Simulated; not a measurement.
## Geometry relaxation, with input and output: Si (charge +2) (part 3 of 3)

The same run, continued: Si (defect cell, 53 atoms in the cell, total charge +2); DFT PBE, scalar-relativistic, plane waves, PAW, no spin polarisation; cutoff 420 eV, 2×2×2 k-mesh, Gaussian smearing of 0.02 eV. The structure derives from a Materials Project entry. It belongs to a series of runs on one base structure; here: Si on a Si site beside a Si vacancy, charge +2, atoms relaxed.

### Trajectory as extended XYZ (Å, eV, eV/Å), 2 of the 5 frames kept, from step=1 to step=5
```
53
Lattice="8.2051 0.0000 8.2051 8.2051 8.2051 0.0000 0.0000 8.2051 8.2051" Properties=species:S:1:pos:R:3:forces:R:3 step=1 energy=-33705.33809
Si    4.1026    4.1026    4.1026    0.0526   0.0526   0.0526
Si    6.8376    6.8376    4.1026    0.0000   0.0000   0.2987
Si    9.5727    9.5727    4.1026   -0.0526  -0.0526   0.0526
Si    6.8376    4.1026    6.8376    0.0000   0.2987   0.0000
Si    9.5727    6.8376    6.8376   -0.2987   0.0000   0.0000
Si   12.3077    9.5727    6.8376    0.0220  -0.0220   0.0190
Si    9.5727    4.1026    9.5727   -0.0526   0.0526  -0.0526
Si   12.3077    6.8376    9.5727    0.0220   0.0190  -0.0220
Si   15.0428    9.5727    9.5727   -0.0190  -0.0220  -0.0220
Si    4.1026    6.8376    6.8376    0.2987   0.0000   0.0000
Si    6.8376    9.5727    6.8376    0.0000  -0.2987   0.0000
Si    9.5727   12.3077    6.8376   -0.0220   0.0220   0.0190
Si    6.8376    6.8376    9.5727    0.0000   0.0000  -0.2987
Si    9.5727    9.5727    9.5727    0.0091   0.0091   0.0091
Si   12.3077   12.3077    9.5727   -0.0091  -0.0091   0.0091
Si    9.5727    6.8376   12.3077   -0.0220   0.0190   0.0220
Si   12.3077    9.5727   12.3077   -0.0091   0.0091  -0.0091
Si   15.0428   12.3077   12.3077   -0.0190   0.0220   0.0220
Si    4.1026    9.5727    9.5727    0.0526  -0.0526  -0.0526
Si    6.8376   12.3077    9.5727    0.0190   0.0220  -0.0220
Si    9.5727   15.0428    9.5727   -0.0220  -0.0190  -0.0220
Si    6.8376    9.5727   12.3077    0.0190  -0.0220   0.0220
Si    9.5727   12.3077   12.3077    0.0091  -0.0091  -0.0091
Si   12.3077   15.0428   12.3077    0.0220  -0.0190   0.0220
Si    9.5727    9.5727   15.0428   -0.0220  -0.0220  -0.0190
Si   12.3077   12.3077   15.0428    0.0220   0.0220  -0.0190
Si   15.0428   15.0428   15.0428    0.0000   0.0000   0.0000
Si    5.4701    5.4701    2.7350   -0.1862  -0.1862  -0.1937
Si    8.2051    8.2051    2.7350    0.1862   0.1862  -0.1937
Si    5.4701    2.7350    5.4701   -0.1862  -0.1937  -0.1862
Si    8.2051    5.4701    5.4701    0.0104  -0.0104  -0.0104
Si   10.9402    8.2051    5.4701    0.1937   0.1862  -0.1862
Si    8.2051    2.7350    8.2051    0.1862  -0.1937   0.1862
Si   10.9402    5.4701    8.2051    0.1937  -0.1862   0.1862
Si   13.6752    8.2051    8.2051   -0.0234   0.0234   0.0234
Si    2.7350    5.4701    5.4701   -0.1937  -0.1862  -0.1862
Si    5.4701    8.2051    5.4701   -0.0104   0.0104  -0.0104
Si    8.2051   10.9402    5.4701    0.1862   0.1937  -0.1862
Si    5.4701    5.4701    8.2051   -0.0104  -0.0104   0.0104
Si    8.2051    8.2051    8.2051    0.0104   0.0104   0.0104
Si   10.9402   10.9402    8.2051    0.0000   0.0000   0.0081
Si    8.2051    5.4701   10.9402    0.1862  -0.1862   0.1937
Si   10.9402    8.2051   10.9402    0.0000   0.0081   0.0000
Si   13.6752   10.9402   10.9402   -0.0081   0.0000   0.0000
Si    2.7350    8.2051    8.2051   -0.1937   0.1862   0.1862
Si    5.4701   10.9402    8.2051   -0.1862   0.1937   0.1862
Si    8.2051   13.6752    8.2051    0.0234  -0.0234   0.0234
Si    5.4701    8.2051   10.9402   -0.1862   0.1862   0.1937
Si    8.2051   10.9402   10.9402    0.0081   0.0000   0.0000
Si   10.9402   13.6752   10.9402    0.0000  -0.0081   0.0000
Si    8.2051    8.2051   13.6752    0.0234   0.0234  -0.0234
Si   10.9402   10.9402   13.6752    0.0000   0.0000  -0.0081
Si   13.6752   13.6752   13.6752   -0.0234  -0.0234  -0.0234
53
Lattice="8.2051 0.0000 8.2051 8.2051 8.2051 0.0000 0.0000 8.2051 8.2051" Properties=species:S:1:pos:R:3:forces:R:3 step=5 energy=-33705.42246
Si    4.1483    4.1483    4.1483   -0.0059  -0.0059  -0.0059
Si    6.8376    6.8376    4.1167    0.0000   0.0000  -0.0006
Si    9.5269    9.5269    4.1483    0.0059   0.0059  -0.0059
Si    6.8376    4.1167    6.8376    0.0000  -0.0006   0.0000
Si    9.5585    6.8376    6.8376    0.0006   0.0000   0.0000
Si   12.3081    9.5723    6.8479   -0.0025   0.0025   0.0005
Si    9.5269    4.1483    9.5269    0.0059  -0.0059   0.0059
Si   12.3081    6.8479    9.5723   -0.0025   0.0005   0.0025
Si   15.0325    9.5723    9.5723   -0.0005   0.0025   0.0025
Si    4.1167    6.8376    6.8376   -0.0006   0.0000   0.0000
Si    6.8376    9.5585    6.8376    0.0000   0.0006   0.0000
Si    9.5723   12.3081    6.8479    0.0025  -0.0025   0.0005
Si    6.8376    6.8376    9.5585    0.0000   0.0000   0.0006
Si    9.5746    9.5746    9.5746   -0.0013  -0.0013  -0.0013
Si   12.3058   12.3058    9.5746    0.0013   0.0013  -0.0013
Si    9.5723    6.8479   12.3081    0.0025   0.0005  -0.0025
Si   12.3058    9.5746   12.3058    0.0013  -0.0013   0.0013
Si   15.0325   12.3081   12.3081   -0.0005  -0.0025  -0.0025
Si    4.1483    9.5269    9.5269   -0.0059   0.0059   0.0059
Si    6.8479   12.3081    9.5723    0.0005  -0.0025   0.0025
Si    9.5723   15.0325    9.5723    0.0025  -0.0005   0.0025
Si    6.8479    9.5723   12.3081    0.0005   0.0025  -0.0025
Si    9.5746   12.3058   12.3058   -0.0013   0.0013   0.0013
Si   12.3081   15.0325   12.3081   -0.0025  -0.0005  -0.0025
Si    9.5723    9.5723   15.0325    0.0025   0.0025  -0.0005
Si   12.3081   12.3081   15.0325   -0.0025  -0.0025  -0.0005
Si   15.0428   15.0428   15.0428    0.0000   0.0000   0.0000
Si    5.4655    5.4655    2.7119   -0.0020  -0.0020   0.0106
Si    8.2098    8.2098    2.7119    0.0020   0.0020   0.0106
Si    5.4655    2.7119    5.4655   -0.0020   0.0106  -0.0020
Si    8.2083    5.4669    5.4669    0.0059  -0.0059  -0.0059
Si   10.9633    8.2098    5.4655   -0.0106   0.0020  -0.0020
Si    8.2098    2.7119    8.2098    0.0020   0.0106   0.0020
Si   10.9633    5.4655    8.2098   -0.0106  -0.0020   0.0020
Si   13.6771    8.2033    8.2033   -0.0049   0.0049   0.0049
Si    2.7119    5.4655    5.4655    0.0106  -0.0020  -0.0020
Si    5.4669    8.2083    5.4669   -0.0059   0.0059  -0.0059
Si    8.2098   10.9633    5.4655    0.0020  -0.0106  -0.0020
Si    5.4669    5.4669    8.2083   -0.0059  -0.0059   0.0059
Si    8.2083    8.2083    8.2083    0.0059   0.0059   0.0059
Si   10.9402   10.9402    8.2086    0.0000   0.0000  -0.0003
Si    8.2098    5.4655   10.9633    0.0020  -0.0020  -0.0106
Si   10.9402    8.2086   10.9402    0.0000  -0.0003   0.0000
Si   13.6718   10.9402   10.9402    0.0003   0.0000   0.0000
Si    2.7119    8.2098    8.2098    0.0106   0.0020   0.0020
Si    5.4655   10.9633    8.2098   -0.0020  -0.0106   0.0020
Si    8.2033   13.6771    8.2033    0.0049  -0.0049   0.0049
Si    5.4655    8.2098   10.9633   -0.0020   0.0020  -0.0106
Si    8.2086   10.9402   10.9402   -0.0003   0.0000   0.0000
Si   10.9402   13.6718   10.9402    0.0000   0.0003   0.0000
Si    8.2033    8.2033   13.6771    0.0049   0.0049  -0.0049
Si   10.9402   10.9402   13.6718    0.0000   0.0000   0.0003
Si   13.6771   13.6771   13.6771   -0.0049  -0.0049  -0.0049
```

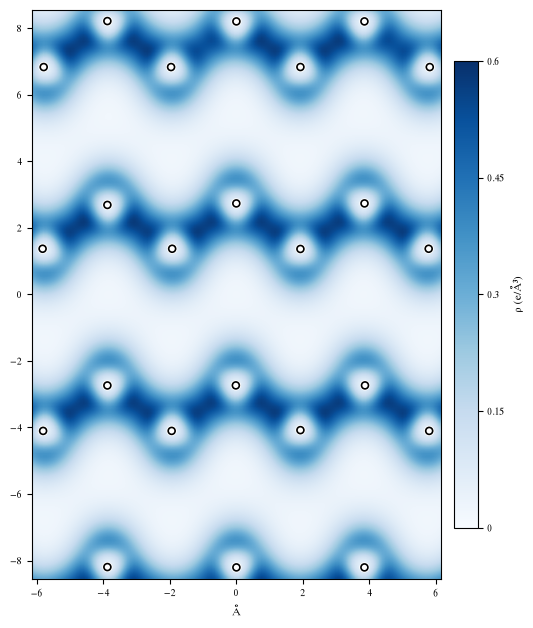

Valence electron density on the (101̄) plane of the calculation cell. Circles mark the nuclei in the plane (Si). The section cuts through Si sites. Si–Si (2.36 Å): the density is about 0.56 e/Å³ at the midpoint, a local maximum along the line. Si–Si (2.40 Å): ρ is about 0.52 e/Å³ halfway, a local maximum along the line. Away from the nuclei the density in this plane falls to 0.02 e/Å³ at its lowest. In a PAW calculation such maps are meaningful between the atoms, not at the nuclei.

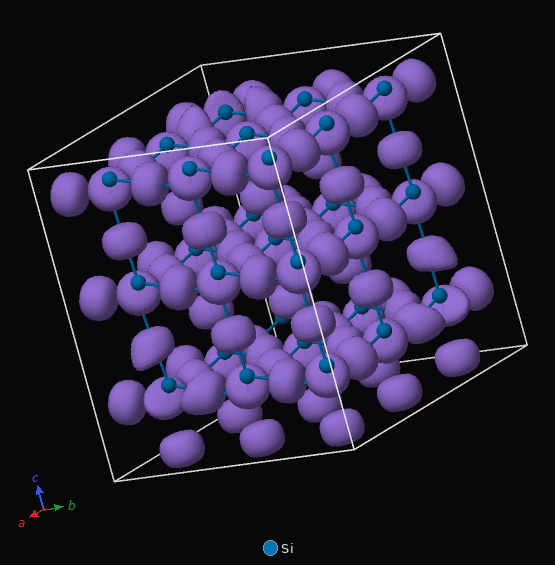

Isosurface of the ELF at 0.85 (purple), seen slightly off an axis. Only the valence region is drawn (cores and ρ < 0.01 e/Å³ removed). Sticks mark near contacts. The outline is the calculation cell. The ELF exceeds this value in 104 regions between bonded Si–Si atoms (shared pairs), counted in one cell of 53 atoms.  Values along some short contacts: Si–Si (2.40 Å): the ELF peaks at about 0.95 between the atoms, as expected for localised, shared-pair bonding.

This output came from the following input.

### Input
```yaml
crystal:
  lattice:
    - [8.205140644, 0.0, 8.205140644]
    - [8.205140644, 8.205140644, 0.0]
    - [0.0, 8.205140644, 8.205140644]
  atoms:
    - { symbol: Si, position: [0.25, 0.25, 0.25] }
    - { symbol: Si, position: [0.25, 0.5833333333, 0.25] }
    - { symbol: Si, position: [0.25, 0.9166666667, 0.25] }
    - { symbol: Si, position: [0.5833333333, 0.25, 0.25] }
    - { symbol: Si, position: [0.5833333333, 0.5833333333, 0.25] }
    - { symbol: Si, position: [0.5833333333, 0.9166666667, 0.25] }
    - { symbol: Si, position: [0.9166666667, 0.25, 0.25] }
    - { symbol: Si, position: [0.9166666667, 0.5833333333, 0.25] }
    - { symbol: Si, position: [0.9166666667, 0.9166666667, 0.25] }
    - { symbol: Si, position: [0.25, 0.25, 0.5833333333] }
    - { symbol: Si, position: [0.25, 0.5833333333, 0.5833333333] }
    - { symbol: Si, position: [0.25, 0.9166666667, 0.5833333333] }
    - { symbol: Si, position: [0.5833333333, 0.25, 0.5833333333] }
    - { symbol: Si, position: [0.5833333333, 0.5833333333, 0.5833333333] }
    - { symbol: Si, position: [0.5833333333, 0.9166666667, 0.5833333333] }
    - { symbol: Si, position: [0.9166666667, 0.25, 0.5833333333] }
    - { symbol: Si, position: [0.9166666667, 0.5833333333, 0.5833333333] }
    - { symbol: Si, position: [0.9166666667, 0.9166666667, 0.5833333333] }
    - { symbol: Si, position: [0.25, 0.25, 0.9166666667] }
    - { symbol: Si, position: [0.25, 0.5833333333, 0.9166666667] }
    - { symbol: Si, position: [0.25, 0.9166666667, 0.9166666667] }
    - { symbol: Si, position: [0.5833333333, 0.25, 0.9166666667] }
    - { symbol: Si, position: [0.5833333333, 0.5833333333, 0.9166666667] }
    - { symbol: Si, position: [0.5833333333, 0.9166666667, 0.9166666667] }
    - { symbol: Si, position: [0.9166666667, 0.25, 0.9166666667] }
    - { symbol: Si, position: [0.9166666667, 0.5833333333, 0.9166666667] }
    - { symbol: Si, position: [0.9166666667, 0.9166666667, 0.9166666667] }
    - { symbol: Si, position: [0.1666666667, 0.5, 0.1666666667] }
    - { symbol: Si, position: [0.1666666667, 0.8333333333, 0.1666666667] }
    - { symbol: Si, position: [0.5, 0.1666666667, 0.1666666667] }
    - { symbol: Si, position: [0.5, 0.5, 0.1666666667] }
    - { symbol: Si, position: [0.5, 0.8333333333, 0.1666666667] }
    - { symbol: Si, position: [0.8333333333, 0.1666666667, 0.1666666667] }
    - { symbol: Si, position: [0.8333333333, 0.5, 0.1666666667] }
    - { symbol: Si, position: [0.8333333333, 0.8333333333, 0.1666666667] }
    - { symbol: Si, position: [0.1666666667, 0.1666666667, 0.5] }
    - { symbol: Si, position: [0.1666666667, 0.5, 0.5] }
    - { symbol: Si, position: [0.1666666667, 0.8333333333, 0.5] }
    - { symbol: Si, position: [0.5, 0.1666666667, 0.5] }
    - { symbol: Si, position: [0.5, 0.5, 0.5] }
    - { symbol: Si, position: [0.5, 0.8333333333, 0.5] }
    - { symbol: Si, position: [0.8333333333, 0.1666666667, 0.5] }
    - { symbol: Si, position: [0.8333333333, 0.5, 0.5] }
    - { symbol: Si, position: [0.8333333333, 0.8333333333, 0.5] }
    - { symbol: Si, position: [0.1666666667, 0.1666666667, 0.8333333333] }
    - { symbol: Si, position: [0.1666666667, 0.5, 0.8333333333] }
    - { symbol: Si, position: [0.1666666667, 0.8333333333, 0.8333333333] }
    - { symbol: Si, position: [0.5, 0.1666666667, 0.8333333333] }
    - { symbol: Si, position: [0.5, 0.5, 0.8333333333] }
    - { symbol: Si, position: [0.5, 0.8333333333, 0.8333333333] }
    - { symbol: Si, position: [0.8333333333, 0.1666666667, 0.8333333333] }
    - { symbol: Si, position: [0.8333333333, 0.5, 0.8333333333] }
    - { symbol: Si, position: [0.8333333333, 0.8333333333, 0.8333333333] }
total_charge: 2
basis:
  ecutwfc: 420
  xc_grid: 2
kpoints:
  mp_grid: { grid: [2, 2, 2], shift: [0.0, 0.0, 0.0] }
hamiltonian:
  xc: pbe
scf:
  occupations: { method: gaussian, width: 0.02 }
output:
  forces: true
  stress: false
  eigenvalues: true
  write_density: true
  write_potential: true
  elf: true
  volumetric_format: npy
relax:
  adjacent_minimum: "off"
  f_tol: 0.02
  max_steps: 60
```

Launch command:
```bash
dft run input.yaml --threads 8 --pin off --max-ram 20480MiB --backend cpu --events-out ev --progress --plain --runs-dir out
```

### Results in brief

| quantity | value |
| --- | --- |
| outcome | converged |
| electrons treated | 210 |
| free energy | −33705.4225 eV |
| Fermi energy | 5.449 eV |
| gap on the k-point mesh | none (metallic) |
| final volume | 1104.81 Å³ |
| largest force (length of the vector) at the end | 0.011 eV/Å |
| hardware | 8 threads of Intel Xeon @ 2.50GHz (Skylake/Cascade Lake), 189 GiB of memory available, shared host |
| wall time | 1.7 min (CPU time 7.1 min) |
| peak memory | 3.2 GiB |
